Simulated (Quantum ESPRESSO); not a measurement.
# Run report: AlIr, band-structure run (part 1 of 2)

- system: AlIr (Pm-3m, 2 atoms in the cell)
- method: Kohn-Sham DFT of a periodic cell, PBEsol, GBRV 1.5 PBEsol, no spin polarisation (Quantum ESPRESSO 7.5)

The structure derives from a Materials Project entry.

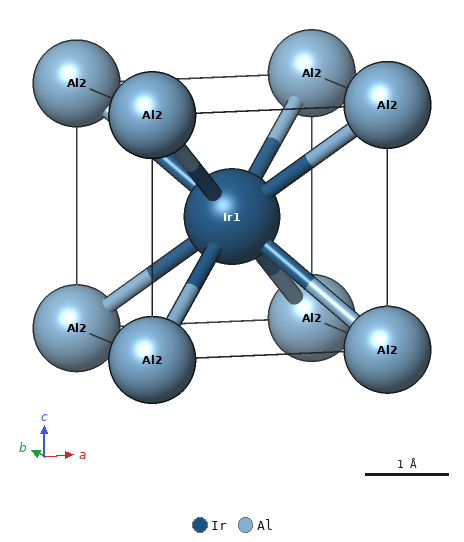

The input geometry (ball-and-stick view of the cell of the calculation, seen slightly off an axis; atoms are numbered from 1 in the order of the input). An atom can appear more than once, as a periodic image. Near neighbours in the periodic cell (some may lie outside the picture): Ir has 8 Al at 2.59 Å; Al has 8 Ir at 2.59 Å.

## Summary

| quantity | value |
| --- | --- |
| outcome | converged |
| space group (tolerance 0.01 Å) | Pm-3m (221) |
| electrons treated | 18 |
| free energy | −2564.1592 eV |
| Fermi energy | 18.291 eV |
| gap on the k-point mesh | none (metallic) |
| pressure | −1.34 GPa |
| largest force (length of the vector) | under 0.001 eV/Å |
| hardware | 2 threads of Intel Xeon @ 2.90GHz (Ice Lake), 128 GiB of memory available, shared host |
| wall time | 13 s (CPU time 24 s) |
| peak memory | 0.2 GiB |

## Remarks

Notes on the run: negative rho. Spin–orbit coupling is left out, which matters for Ir.

## The input
```
&CONTROL
  calculation = 'scf'
  prefix = 'pwscf'
  outdir = './tmp'
  pseudo_dir = './pseudo'
  tprnfor = .true.
  tstress = .true.
  disk_io = 'low'
/
&SYSTEM
  ibrav = 0
  nat = 2
  ntyp = 2
  ecutwfc = 45
  ecutrho = 360
  nbnd = 15
  occupations = 'smearing'
  smearing = 'fd'
  degauss = 0.00367493
/
&ELECTRONS
  conv_thr = 4d-10
  electron_maxstep = 120
  mixing_beta = 0.5
/
ATOMIC_SPECIES
Ir   192.2170 ir_pbesol_v1.2.uspp.F.UPF
Al    26.9815 al_pbesol_v1.uspp.F.UPF
CELL_PARAMETERS angstrom
   2.9945548500    0.0000000000    0.0000000000
   0.0000000000    2.9945548500    0.0000000000
   0.0000000000    0.0000000000    2.9945548500
ATOMIC_POSITIONS crystal
Ir     0.5000000000    0.5000000000    0.5000000000
Al     0.0000000000    0.0000000000    0.0000000000
K_POINTS automatic
9 9 9 0 0 0
```

## File bands.in
```
&CONTROL
  calculation = 'bands'
  prefix = 'pwscf'
  outdir = './tmp'
  pseudo_dir = './pseudo'
  disk_io = 'low'
  verbosity = 'high'
/
&SYSTEM
  ibrav = 0
  nat = 2
  ntyp = 2
  ecutwfc = 45
  ecutrho = 360
  nbnd = 15
  occupations = 'smearing'
  smearing = 'fd'
  degauss = 0.00367493
/
&ELECTRONS
  conv_thr = 1d-08
  electron_maxstep = 120
  mixing_beta = 0.5
  diago_full_acc = .true.
  startingwfc = 'random'
/
ATOMIC_SPECIES
Ir   192.2170 ir_pbesol_v1.2.uspp.F.UPF
Al    26.9815 al_pbesol_v1.uspp.F.UPF
CELL_PARAMETERS angstrom
   2.9945548500    0.0000000000    0.0000000000
   0.0000000000    2.9945548500    0.0000000000
   0.0000000000    0.0000000000    2.9945548500
ATOMIC_POSITIONS crystal
Ir     0.5000000000    0.5000000000    0.5000000000
Al     0.0000000000    0.0000000000    0.0000000000
K_POINTS crystal
60
 0.0000000000  0.0000000000  0.0000000000 1
 0.0000000000  0.0714285714  0.0000000000 1
 0.0000000000  0.1428571429  0.0000000000 1
 0.0000000000  0.2142857143  0.0000000000 1
 0.0000000000  0.2857142857  0.0000000000 1
 0.0000000000  0.3571428571  0.0000000000 1
 0.0000000000  0.4285714286  0.0000000000 1
 0.0000000000  0.5000000000  0.0000000000 1
 0.0714285714  0.5000000000  0.0000000000 1
 0.1428571429  0.5000000000  0.0000000000 1
 0.2142857143  0.5000000000  0.0000000000 1
 0.2857142857  0.5000000000  0.0000000000 1
 0.3571428571  0.5000000000  0.0000000000 1
 0.4285714286  0.5000000000  0.0000000000 1
 0.5000000000  0.5000000000  0.0000000000 1
 0.4545454545  0.4545454545  0.0000000000 1
 0.4090909091  0.4090909091  0.0000000000 1
 0.3636363636  0.3636363636  0.0000000000 1
 0.3181818182  0.3181818182  0.0000000000 1
 0.2727272727  0.2727272727  0.0000000000 1
 0.2272727273  0.2272727273  0.0000000000 1
 0.1818181818  0.1818181818  0.0000000000 1
 0.1363636364  0.1363636364  0.0000000000 1
 0.0909090909  0.0909090909  0.0000000000 1
 0.0454545455  0.0454545455  0.0000000000 1
 0.0000000000  0.0000000000  0.0000000000 1
 0.0357142857  0.0357142857  0.0357142857 1
 0.0714285714  0.0714285714  0.0714285714 1
 0.1071428571  0.1071428571  0.1071428571 1
 0.1428571429  0.1428571429  0.1428571429 1
 0.1785714286  0.1785714286  0.1785714286 1
 0.2142857143  0.2142857143  0.2142857143 1
 0.2500000000  0.2500000000  0.2500000000 1
 0.2857142857  0.2857142857  0.2857142857 1
 0.3214285714  0.3214285714  0.3214285714 1
 0.3571428571  0.3571428571  0.3571428571 1
 0.3928571429  0.3928571429  0.3928571429 1
 0.4285714286  0.4285714286  0.4285714286 1
 0.4642857143  0.4642857143  0.4642857143 1
 0.5000000000  0.5000000000  0.5000000000 1
 0.4545454545  0.5000000000  0.4545454545 1
 0.4090909091  0.5000000000  0.4090909091 1
 0.3636363636  0.5000000000  0.3636363636 1
 0.3181818182  0.5000000000  0.3181818182 1
 0.2727272727  0.5000000000  0.2727272727 1
 0.2272727273  0.5000000000  0.2272727273 1
 0.1818181818  0.5000000000  0.1818181818 1
 0.1363636364  0.5000000000  0.1363636364 1
 0.0909090909  0.5000000000  0.0909090909 1
 0.0454545455  0.5000000000  0.0454545455 1
 0.0000000000  0.5000000000  0.0000000000 1
 0.5000000000  0.5000000000  0.0000000000 1
 0.5000000000  0.5000000000  0.0625000000 1
 0.5000000000  0.5000000000  0.1250000000 1
 0.5000000000  0.5000000000  0.1875000000 1
 0.5000000000  0.5000000000  0.2500000000 1
 0.5000000000  0.5000000000  0.3125000000 1
 0.5000000000  0.5000000000  0.3750000000 1
 0.5000000000  0.5000000000  0.4375000000 1
 0.5000000000  0.5000000000  0.5000000000 1
```

Command:
```bash
OMP_NUM_THREADS=1 mpirun -n 2 pw.x -nk 2 -in pw.in > pw.out
OMP_NUM_THREADS=1 mpirun -n 2 pw.x -nk 2 -in bands.in > bands.out
```

## Log
```
This program is part of the open-source Quantum ESPRESSO suite
     for quantum simulation of materials; please cite
         "P. Giannozzi et al., J. Phys.:Condens. Matter 21 395502 (2009);
         "P. Giannozzi et al., J. Phys.:Condens. Matter 29 465901 (2017);
         "P. Giannozzi et al., J. Chem. Phys. 152 154105 (2020);
          URL
     in publications or presentations arising from this work. More details at

     Message from routine setup:
     using ibrav=0 with symmetry is DISCOURAGED, use correct ibrav instead

     K-points division:     npool     =       2
     Subspace diagonalization in iterative solution of the eigenvalue problem:
     a serial algorithm will be used

     G-vector sticks info
     --------------------
     sticks:   dense  smooth     PW     G-vecs:    dense   smooth      PW
     Sum         925     465    145                20863     7441    1357

     Using Slab Decomposition

     bravais-lattice index     =            0
     lattice parameter (alat)  =       5.6589  a.u.
     unit-cell volume          =     181.2147 (a.u.)^3
     number of atoms/cell      =            2
     number of atomic types    =            2
     number of electrons       =        18.00
     number of Kohn-Sham states=           15
     kinetic-energy cutoff     =      45.0000  Ry
     charge density cutoff     =     360.0000  Ry
     scf convergence threshold =      4.0E-10
     mixing beta               =       0.5000
     number of iterations used =            8  plain     mixing
     Exchange-correlation= SLA  PW   PSX  PSC
                           (   1   4  10   8   0   0   0)

     celldm(1)=   5.658889  celldm(2)=   0.000000  celldm(3)=   0.000000
     celldm(4)=   0.000000  celldm(5)=   0.000000  celldm(6)=   0.000000

     crystal axes: (cart. coord. in units of alat)
               a(1) = (   1.000000   0.000000   0.000000 )
               a(2) = (   0.000000   1.000000   0.000000 )
               a(3) = (   0.000000   0.000000   1.000000 )

     reciprocal axes: (cart. coord. in units 2 pi/alat)
               b(1) = (  1.000000  0.000000  0.000000 )
               b(2) = (  0.000000  1.000000  0.000000 )
               b(3) = (  0.000000  0.000000  1.000000 )

     PseudoPot. # 1 for Ir read from file:
     ir_pbesol_v1.2.uspp.F.UPF
     Pseudo is Ultrasoft + core correction, Zval = 15.0
     Generated by new atomic code, or converted to UPF format
     Using radial grid of  983 points,  7 beta functions with:
                l(1) =   0
                l(2) =   0
                l(3) =   1
                l(4) =   1
                l(5) =   1
                l(6) =   2
                l(7) =   2
     Q(r) pseudized with  8 coefficients,  rinner =    1.400   1.400   1.400
                                                       1.400   1.400

     PseudoPot. # 2 for Al read from file:
     al_pbesol_v1.uspp.F.UPF
     Pseudo is Ultrasoft + core correction, Zval =  3.0
     Generated by new atomic code, or converted to UPF format
     Using radial grid of  893 points,  3 beta functions with:
                l(1) =   0
                l(2) =   1
                l(3) =   2
     Q(r) pseudized with  8 coefficients,  rinner =    0.900   0.900   0.900
                                                       0.900   0.900

     atomic species   valence    mass     pseudopotential
     Ir               15.00   192.21700     Ir( 1.00)
     Al                3.00    26.98150     Al( 1.00)

     48 Sym. Ops., with inversion, found

   Cartesian axes

     site n.     atom                  positions (alat units)
         1        Ir     tau(   1) = (   0.5000000   0.5000000   0.5000000  )
         2        Al     tau(   2) = (   0.0000000   0.0000000   0.0000000  )

     number of k points=    35  Fermi-Dirac smearing, width (Ry)=  0.0037
                       cart. coord. in units 2pi/alat
        k(    1) = (   0.0000000   0.0000000   0.0000000), wk =   0.0027435
        k(    2) = (   0.0000000   0.0000000   0.1111111), wk =   0.0164609
        k(    3) = (   0.0000000   0.0000000   0.2222222), wk =   0.0164609
        k(    4) = (   0.0000000   0.0000000   0.3333333), wk =   0.0164609
        k(    5) = (   0.0000000   0.0000000   0.4444444), wk =   0.0164609
        k(    6) = (   0.0000000   0.1111111   0.1111111), wk =   0.0329218
        k(    7) = (   0.0000000   0.1111111   0.2222222), wk =   0.0658436
        k(    8) = (   0.0000000   0.1111111   0.3333333), wk =   0.0658436
        k(    9) = (   0.0000000   0.1111111   0.4444444), wk =   0.0658436
        k(   10) = (   0.0000000   0.2222222   0.2222222), wk =   0.0329218
        k(   11) = (   0.0000000   0.2222222   0.3333333), wk =   0.0658436
        k(   12) = (   0.0000000   0.2222222   0.4444444), wk =   0.0658436
        k(   13) = (   0.0000000   0.3333333   0.3333333), wk =   0.0329218
        k(   14) = (   0.0000000   0.3333333   0.4444444), wk =   0.0658436
        k(   15) = (   0.0000000   0.4444444   0.4444444), wk =   0.0329218
        k(   16) = (   0.1111111   0.1111111   0.1111111), wk =   0.0219479
        k(   17) = (   0.1111111   0.1111111   0.2222222), wk =   0.0658436
        k(   18) = (   0.1111111   0.1111111   0.3333333), wk =   0.0658436
        k(   19) = (   0.1111111   0.1111111   0.4444444), wk =   0.0658436
        k(   20) = (   0.1111111   0.2222222   0.2222222), wk =   0.0658436
        k(   21) = (   0.1111111   0.2222222   0.3333333), wk =   0.1316872
        k(   22) = (   0.1111111   0.2222222   0.4444444), wk =   0.1316872
        k(   23) = (   0.1111111   0.3333333   0.3333333), wk =   0.0658436
        k(   24) = (   0.1111111   0.3333333   0.4444444), wk =   0.1316872
        k(   25) = (   0.1111111   0.4444444   0.4444444), wk =   0.0658436
        k(   26) = (   0.2222222   0.2222222   0.2222222), wk =   0.0219479
        k(   27) = (   0.2222222   0.2222222   0.3333333), wk =   0.0658436
        k(   28) = (   0.2222222   0.2222222   0.4444444), wk =   0.0658436
        k(   29) = (   0.2222222   0.3333333   0.3333333), wk =   0.0658436
        k(   30) = (   0.2222222   0.3333333   0.4444444), wk =   0.1316872
        k(   31) = (   0.2222222   0.4444444   0.4444444), wk =   0.0658436
        k(   32) = (   0.3333333   0.3333333   0.3333333), wk =   0.0219479
        k(   33) = (   0.3333333   0.3333333   0.4444444), wk =   0.0658436
        k(   34) = (   0.3333333   0.4444444   0.4444444), wk =   0.0658436
        k(   35) = (   0.4444444   0.4444444   0.4444444), wk =   0.0219479

     Dense  grid:    20863 G-vectors     FFT dimensions: (  36,  36,  36)

     Smooth grid:     7441 G-vectors     FFT dimensions: (  25,  25,  25)

     Initial potential from superposition of free atoms

     starting charge      17.4976, renormalised to      18.0000

     negative rho (up, down):  3.643E-01 0.000E+00
     Starting wfcs are   16 randomized atomic wfcs

     Self-consistent Calculation

     iteration #  1     ecut=    45.00 Ry     beta= 0.50
     Davidson diagonalization with overlap
     ethr =  1.00E-02,  avg # of iterations =  4.7

     negative rho (up, down):  3.065E-01 0.000E+00

     total energy              =    -187.79910398 Ry
     estimated scf accuracy    <       1.74385065 Ry

     iteration #  2     ecut=    45.00 Ry     beta= 0.50
     Davidson diagonalization with overlap
     ethr =  9.69E-03,  avg # of iterations =  2.0

     negative rho (up, down):  3.212E-01 0.000E+00

     total energy              =    -188.32397743 Ry
     estimated scf accuracy    <       0.77637451 Ry

     iteration #  3     ecut=    45.00 Ry     beta= 0.50
     Davidson diagonalization with overlap
     ethr =  4.31E-03,  avg # of iterations =  1.3

     negative rho (up, down):  3.111E-01 0.000E+00

     total energy              =    -188.46092251 Ry
     estimated scf accuracy    <       0.00650790 Ry

     iteration #  4     ecut=    45.00 Ry     beta= 0.50
     Davidson diagonalization with overlap
     ethr =  3.62E-05,  avg # of iterations =  3.3
```
